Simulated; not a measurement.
Consider InF3.

Space group R-3c; not relaxed (largest force 0.4 eV/Å); the calculation finds a residual pressure of about 8 GPa at this fixed cell.

Input file:

```
crystal:
  lattice:
    - [-2.70515, 4.6854572421, 0.0]
    - [-5.4103, 0.0, 0.0]
    - [-2.70515, 1.5618190807, 4.7925]
  atoms:
    - { symbol: In, position: [0.0, 0.0, 0.0] }
    - { symbol: In, position: [0.5, 0.5, 0.5] }
    - { symbol: F, position: [0.75, 0.1416, 0.75] }
    - { symbol: F, position: [0.3584, 0.75, 0.75] }
    - { symbol: F, position: [0.1416, 0.3584, 0.75] }
    - { symbol: F, position: [0.25, 0.8584, 0.25] }
    - { symbol: F, position: [0.6416, 0.25, 0.25] }
    - { symbol: F, position: [0.8584, 0.6416, 0.25] }
basis:
  ecutwfc: 420
  fft_grid_basis: typed
kpoints:
  mp_grid: { grid: [9, 9, 8] }
hamiltonian:
  xc: pbe
  pseudopotentials: { kind: paw }
scf:
  occupations: { method: gaussian, width: 0.05 }
output:
  forces: true
  stress: true
  eigenvalues: true
  bader: true
  write_density: true
  volumetric_format: npy
  elf: true
```

Run with:

```sh
dft run input.yaml --threads 1 --pin off --max-ram 3072MiB --backend cpu --events-out ev --progress --plain --runs-dir out
```

The picture shows the conventional cell (a = 5.41 Å, b = 5.41 Å, c = 14.38 Å, α = 90.00°, β = 90.00°, γ = 120.00°).

Level of theory: DFT PBE, scalar-relativistic, plane waves, PAW.

### Predict the deformation density (crystal less neutral atoms): where will charge gather?

F–In (2.05 Å): Δρ is −0.02 e/Å³ at the midpoint (close to a masked core, so read it with care). Over the whole cell, outside the masked cores, the largest gain lies at the edge of the masked core of F, and the largest loss lies at the edge of the masked core of In. In all about 0.27 e an atom is rearranged against the free atoms. Bader charges: In +2.18 and F −0.73 e.

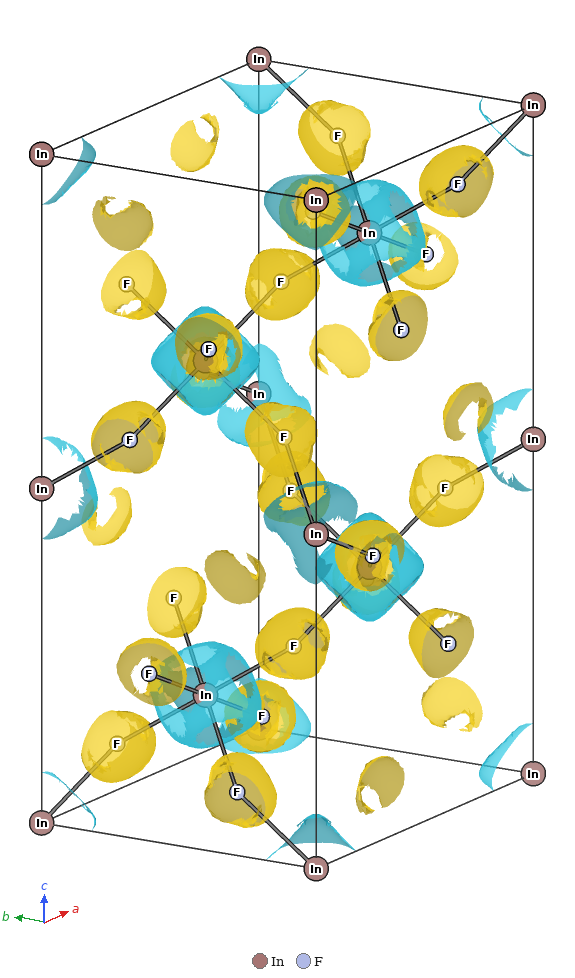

Computed deformation density: yellow surfaces at +0.1 and cyan ones at −0.1 e/Å³, in the conventional cell seen at an oblique angle (the regions close to the nuclei are left out).

Cores are masked to 0.9 Å (In) and 0.6 Å (F).

In a PAW calculation such maps are meaningful between the atoms, not at the nuclei.

Timing: the run behind this (8 atoms in its input) needed 3.3 min of wall time on one thread of Arm Neoverse N1, with a peak memory of 0.8 GiB. The host was shared, so the time is rough. The program was a development build.
